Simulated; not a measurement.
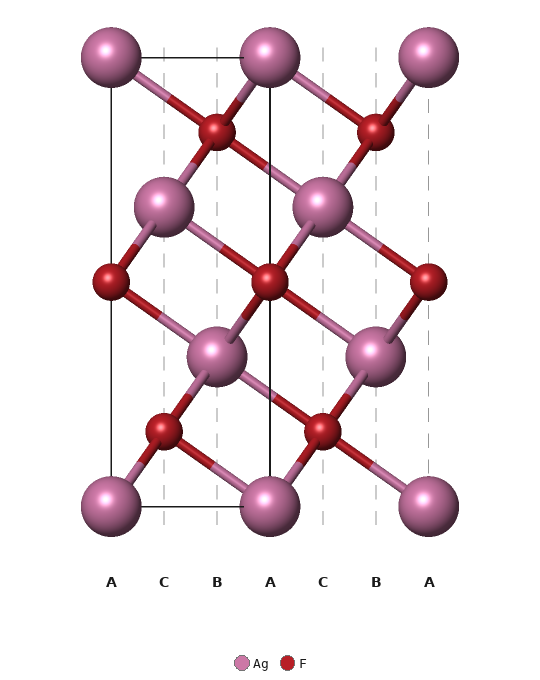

The picture looks along a close-packed row of the hexagonal mesh; [111] points upwards. The dashed lines mark the three columns A (0, 0), B (1/3, 2/3) and C (2/3, 1/3). The box is the hexagonal cell of the face-centred cubic lattice. The sequence starts with the first layer at or above the cell's origin.

System AgF; source of the atomic positions: a calculation's input that goes back to an entry of the Crystallography Open Database (an earlier step may have relaxed or displaced it).

Read off the stacking sequence over one period.

Answer. Ag(A) – F(C) – Ag(B) – F(A) – Ag(C) – F(B) (six layers in 8.52 Å).

How are the F layers alone stacked?

Answer. F layers alone: CAB, the cubic close-packed type.

Which positions between or in the F layers do the other atoms fill?

Answer. Ag: three octahedral sites in each hexagonal cell.

Heights of the layers:

| layer | atoms (column) | height (Å) | to next (Å) |
| --- | --- | --- | --- |
| 1 | Ag(A) | 0.00 | 1.42 |
| 2 | F(C) | 1.42 | 1.42 |
| 3 | Ag(B) | 2.84 | 1.42 |
| 4 | F(A) | 4.26 | 1.42 |
| 5 | Ag(C) | 5.68 | 1.42 |
| 6 | F(B) | 7.10 | 1.42 |

Run time: the r2SCAN single point behind this (2 atoms in its input) took 8.9 s (wall time) on one thread (processor not recorded). The command was `dft run input.yaml --threads 1 --pin off --max-ram 1228MiB --backend cpu --events-out ev --progress --plain --runs-dir out`. The program was a development build.
